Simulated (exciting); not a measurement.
# NbRu3 (P-6m2) in exciting: electric field gradients with BLYP

Aim: the electric field gradients of NbRu3 with BLYP.

Program: exciting sodium. These are calculated values, not measurements. Logs are shortened: lines on timing, memory, paths and dates and some standing lists are left out, and cuts for length are marked.

### 1 The undisturbed crystal

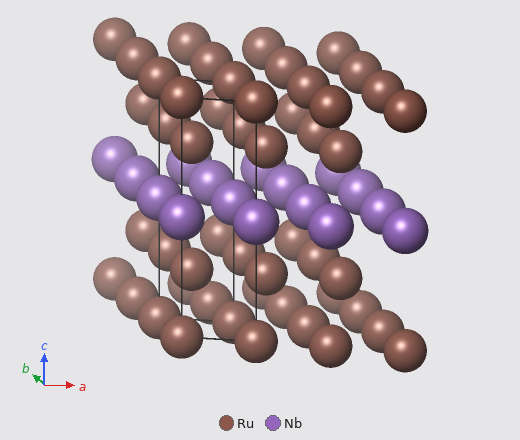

The structure, seen slightly off an axis (ruthenium brown, niobium purple).

The cell comes from a database or a generator and needn't be the stable form of this composition.

### 2 Electric field gradients, BLYP (cell strained at random at fixed volume)

run_exciting.py

```python
import subprocess
import xml.etree.ElementTree as ET
from ase.io import read
from ase.units import Bohr

atoms = read("NbRu3.xyz")
rmt = {'Ru': 2.3, 'Nb': 2.3}  # bohr
tasks = """
<groundstate do="fromscratch" ngridk="5 5 3" rgkmax="9" gmaxvr="14" lmaxapw="10" lmaxmat="10" lmaxvr="8" stype="Gaussian" swidth="0.00499791" nempty="30" ValenceRelativity="iora*" epsengy="1e-05" epspot="1e-05" maxscl="60" tforce="true" outputlevel="high">
  <libxc exchange="XC_GGA_X_B88" correlation="XC_GGA_C_LYP"/>
</groundstate>
<properties>
  <EFG/>
  <mossbauer/>
</properties>
"""

root = ET.Element("input")
ET.SubElement(root, "title").text = "NbRu3"
structure = ET.SubElement(root, "structure", speciespath="./", tshift="false")
crystal = ET.SubElement(structure, "crystal", scale="1.0")
for vector in atoms.cell / Bohr:
    ET.SubElement(crystal, "basevect").text = " ".join(f"{x:.12f}" for x in vector)
symbols = atoms.get_chemical_symbols()
for element in dict.fromkeys(symbols):
    species = ET.SubElement(structure, "species", speciesfile=element + ".xml", rmt=str(rmt[element]))
    for symbol, position in zip(symbols, atoms.get_scaled_positions(wrap=False)):
        if symbol == element:
            ET.SubElement(species, "atom", coord=" ".join(f"{x:.12f}" for x in position))
root.extend(ET.fromstring("<tasks>" + tasks + "</tasks>"))
ET.indent(root)
ET.ElementTree(root).write("input.xml")
subprocess.run(["exciting_smp"], check=True)
```

NbRu3.xyz

```xyz
4
Lattice="2.7537110000 -0.0026110000 -0.0136430000 -1.3791170000 2.3970700000 -0.0025190000 -0.0443130000 -0.0350300000 9.1119770000" Properties=species:S:1:pos:R:3 pbc="T T T"
Ru    -0.0119253872      1.5889409906      2.1359441208
Ru    -0.0354029464      1.5703816762      6.9635788792
Ru     0.0000000000      0.0000000000      0.0000000000
Nb    -0.0221565000     -0.0175150000      4.5559885000
```

Potentials or basis: all-electron LAPW+lo, shipped species files, valence relativity iora*.

Command:

```sh
$ OMP_NUM_THREADS=1 python run_exciting.py
```

The program printed:

```text
================================================================================
EXCITING SODIUM started
[... 10 lines left out ...]

 Lattice vectors (cartesian) :
      5.2037596197     -0.0049340749     -0.0257815335
     -2.6061534255      4.5298058045     -0.0047602201
     -0.0837394338     -0.0661971062     17.2191409949

 Reciprocal lattice vectors (cartesian) :
      1.2081333036      0.6950897173      0.0085475418
      0.0013423949      1.3878540261      0.0053419814
      0.0018092609      0.0014244015      0.3649096727

 Unit cell volume                           :     405.6526557651
 Brillouin zone volume                      :       0.6114842586

 Species :    1 (Ru)
     parameters loaded from                 :    Ru.xml
     name                                   :    ruthenium
     nuclear charge                         :     -44.00000000
     electronic charge                      :      44.00000000
     atomic mass                            :  184239.33920000
     muffin-tin radius                      :       2.30000000
     # of radial points in muffin-tin       :     400

     atomic positions (lattice) :
       1 :   0.33333333  0.66666667  0.23509400
       2 :   0.33333333  0.66666667  0.76490600
       3 :   0.00000000  0.00000000  0.00000000

 Species :    2 (Nb)
     parameters loaded from                 :    Nb.xml
     name                                   :    niobium
     nuclear charge                         :     -41.00000000
     electronic charge                      :      41.00000000
     atomic mass                            :  169357.97030000
     muffin-tin radius                      :       2.30000000
     # of radial points in muffin-tin       :     400

     atomic positions (lattice) :
       1 :   0.00000000  0.00000000  0.50000000

 Total number of atoms per unit cell        :       4

 Spin treatment                             :    spin-unpolarised

 Number of Bravais lattice symmetries       :       2
 Number of crystal symmetries               :       1

 k-point grid                               :       5    5    3
 Total number of k-points                   :      75
 k-point set is reduced with crystal symmetries

 R^MT_min * |G+k|_max (rgkmax)              :       9.00000000
 Species with R^MT_min                      :       1 (Ru)
 Maximum |G+k| for APW functions            :       3.91304348
 Maximum |G| for potential and density      :      14.00000000
 Polynomial order for pseudochg. density    :       9

 G-vector grid sizes                        :      24    24    80
 Total number of G-vectors                  :   18835

 Maximum angular momentum used for
     APW functions                          :      10
     computing H and O matrix elements      :      10
     potential and density                  :       8
     inner part of muffin-tin               :       2

 Total nuclear charge                       :    -173.00000000
 Total electronic charge                    :     173.00000000
 Total core charge                          :     112.00000000
 Total valence charge                       :      61.00000000

 Effective Wigner radius, r_s               :       0.82415052

 Number of empty states                     :      30
 Total number of valence states             :      61

 Maximum Hamiltonian size                   :     478
 Maximum number of plane-waves              :     426
 Total number of local-orbitals             :      52

 Exchange-correlation type                  :     100
     libxc; exchange: Becke 88; correlation: Lee, Yang & Parr (see libxc for references)

 Smearing scheme                            :    Gaussian
 Smearing width                             :       0.00499791

 Using multisecant Broyden potential mixing
[... 6 lines left out ...]
* Groundstate module started                                                   *
********************************************************************************
 Output level for this task is set to high

++++++++++++++++++++++++++++++++++++++++++++++++++++++++++++++++++++++++++++++++
[... 5 lines left out ...]
+ SCF iteration number :    1                                                  +
++++++++++++++++++++++++++++++++++++++++++++++++++++++++++++++++++++++++++++++++
 Total energy                               :    -17378.93915279
 _______________________________________________________________
 Fermi energy                               :         0.52547175
 Kinetic energy                             :     18128.11801459
 Coulomb energy                             :    -34985.38631030
 Exchange energy                            :      -512.90338339
 Correlation energy                         :        -8.76747369
 Sum of eigenvalues                         :    -10341.12712013
 Effective potential energy                 :    -28469.24513473
 Coulomb potential energy                   :    -27791.00046638
 xc potential energy                        :      -678.24466834
 Hartree energy                             :      5363.73255255
 Electron-nuclear energy                    :    -38518.46557148
 Nuclear-nuclear energy                     :     -1830.65329137
 Madelung energy                            :    -21089.88607711
 Core-electron kinetic energy               :         0.00000000
[... 371 lines left out ...]
 RMS change in effective potential (target) :  0.127594E-01  ( 0.100000E-04)
 Absolute change in total energy   (target) :  0.996508      ( 0.100000E-04)
 Charge distance                   (target) :  0.724047E-03  ( 0.100000E-04)
 Abs. change in max-nonIBS-force   (target) :  0.113316E-01  ( 0.500000E-04)

++++++++++++++++++++++++++++++++++++++++++++++++++++++++++++++++++++++++++++++++
[... 8 further cycles ...]
+ SCF iteration number :   19                                                  +
++++++++++++++++++++++++++++++++++++++++++++++++++++++++++++++++++++++++++++++++
 Total energy                               :    -17418.04017007
 _______________________________________________________________
 Fermi energy                               :         0.49841744
 Kinetic energy                             :     18102.31772159
 Coulomb energy                             :    -34997.66438157
 Exchange energy                            :      -513.91586983
 Correlation energy                         :        -8.77764026
 Sum of eigenvalues                         :    -10351.56918420
 Effective potential energy                 :    -28453.88690579
 Coulomb potential energy                   :    -27774.31017257
 xc potential energy                        :      -679.57673322
 Hartree energy                             :      5392.70091763
 Electron-nuclear energy                    :    -38559.71200783
 Nuclear-nuclear energy                     :     -1830.65329137
 Madelung energy                            :    -21110.50929529
 Core-electron kinetic energy               :         0.00000000
[... 376 lines left out ...]
 RMS change in effective potential (target) :  0.437385E-07  ( 0.100000E-04)
 Absolute change in total energy   (target) :  0.591179E-06  ( 0.100000E-04)
 Charge distance                   (target) :  0.121585E-08  ( 0.100000E-04)
 Abs. change in max-nonIBS-force   (target) :  0.371861E-06  ( 0.500000E-04)

++++++++++++++++++++++++++++++++++++++++++++++++++++++++++++++++++++++++++++++++
| Convergency criteria checked for the last 2 iterations                       +
| Convergence targets achieved. Performing final SCF iteration                 +
++++++++++++++++++++++++++++++++++++++++++++++++++++++++++++++++++++++++++++++++
 Total energy                               :    -17418.03966478
 _______________________________________________________________
 Fermi energy                               :         0.49841750
 Kinetic energy                             :     18102.31809462
 Coulomb energy                             :    -34997.66425821
 Exchange energy                            :      -513.91586104
 Correlation energy                         :        -8.77764015
 Sum of eigenvalues                         :    -10351.56911021
 Effective potential energy                 :    -28453.88720483
 Coulomb potential energy                   :    -27774.31048327
 xc potential energy                        :      -679.57672156
 Hartree energy                             :      5392.70048356
 Electron-nuclear energy                    :    -38559.71145039
 Nuclear-nuclear energy                     :     -1830.65329137
 Madelung energy                            :    -21110.50901657
 Core-electron kinetic energy               :         0.00000000

 DOS at Fermi energy (states/Ha/cell)       :       181.41280907

 Electron charges :
     core                                   :       112.00000000
     core leakage                           :         0.00001066
     valence                                :        61.00000000
     interstitial                           :         8.33711523
     charge in muffin-tin spheres :
                  atom     1    Ru          :        42.03701515
                  atom     2    Ru          :        42.03709561
                  atom     3    Ru          :        42.04726351
                  atom     4    Nb          :        38.54151050
     total charge in muffin-tins            :       164.66288477
     total charge                           :       173.00000000

++++++++++++++++++++++++++++++++++++++++++++++++++++++++++++++++++++++++++++++++
+ Self-consistent loop stopped                                                 +
++++++++++++++++++++++++++++++++++++++++++++++++++++++++++++++++++++++++++++++++
 STATE.OUT is written

--------------------------------------------------------------------------------
- Writing atomic positions and forces                                          -
--------------------------------------------------------------------------------

 Atomic positions (lattice) :
 atom     1  Ru  :     0.33333333    0.66666667    0.23509400
 atom     2  Ru  :     0.33333333    0.66666667    0.76490600
 atom     3  Ru  :     0.00000000    0.00000000    0.00000000
 atom     4  Nb  :     0.00000000    0.00000000    0.50000000

 Total atomic forces including IBS (cartesian) :
 atom     1  Ru  :     0.00089104    0.00047431    0.00243540
 atom     2  Ru  :    -0.00131567   -0.00122044   -0.00252091
 atom     3  Ru  :     0.00029457    0.00051966    0.00004639
 atom     4  Nb  :     0.00013005    0.00022646    0.00003911

 Atomic force components including IBS (cartesian) :
 atom     1  Ru  :     0.00414184   -0.00019744   -0.21083177   HF force
                 :    -0.00284473    0.00068313    0.20330438   core correction
                 :    -0.00040608   -0.00001137    0.00996280   IBS correction
 atom     2  Ru  :    -0.01045417   -0.01146268    0.21031804   HF force
                 :     0.00823818    0.00924247   -0.20293243   core correction
                 :     0.00090033    0.00099978   -0.00990651   IBS correction
 atom     3  Ru  :     0.00414926    0.00805936    0.00000632   HF force
                 :    -0.00352843   -0.00687297    0.00008067   core correction
                 :    -0.00032626   -0.00066673   -0.00004059   IBS correction
 atom     4  Nb  :     0.00216307    0.00360076    0.00050742   HF force
                 :    -0.00186502   -0.00305263   -0.00045261   core correction
                 :    -0.00016799   -0.00032167   -0.00001570   IBS correction

********************************************************************************
* Groundstate module stopped                                                   *
********************************************************************************

================================================================================
| EXCITING SODIUM stopped                                                      =
================================================================================
```

Run time: 7.6 min. Hardware: 1 thread of Intel Xeon 6975P-C (Granite Rapids), shared host; peak memory 0.21 GiB.

Results:

```yaml
Free_energy: -473969.0666 eV
Largest_force: 0.159 eV/Å
Band_gap_on_the_k_mesh: none (metal or under the smearing width)
All_electrons_inside_the_program's_atomic_spheres: Ru 42.04, 42.05; Nb 38.54 (radii Ru 2.3, Nb 2.3 bohr)
Density_of_states_at_the_Fermi_level: 6.67 states/eV per cell
```

Forces on the atoms (eV/Å):
```
Ru   0.046  0.024  0.125
Ru  -0.068 -0.063 -0.130
Ru   0.015  0.027  0.002
Nb   0.007  0.012  0.002
```

Electric field gradients, principal values (1e21 V/m²):
| atom | Vxx | Vyy | Vzz | η |
| --- | --- | --- | --- | --- |
| 1 Ru | 0.422 | 0.711 | -1.133 | 0.25 |
| 2 Ru | 0.368 | 0.771 | -1.139 | 0.35 |
| 3 Ru | 1.201 | 1.230 | -2.431 | 0.01 |
| 4 Nb | 2.117 | 2.401 | -4.518 | 0.06 |

Caveat: the k mesh is coarse (spacing up to 0.53 Å⁻¹), so the values aren't converged; the field gradient of a metal still moves by tens of percent with the k mesh; the log's total energy holds no entropy term; the free energy is that total less TS from the occupations; EFG.OUT prints the tensor in atomic units and with the sign opposite to the usual one.
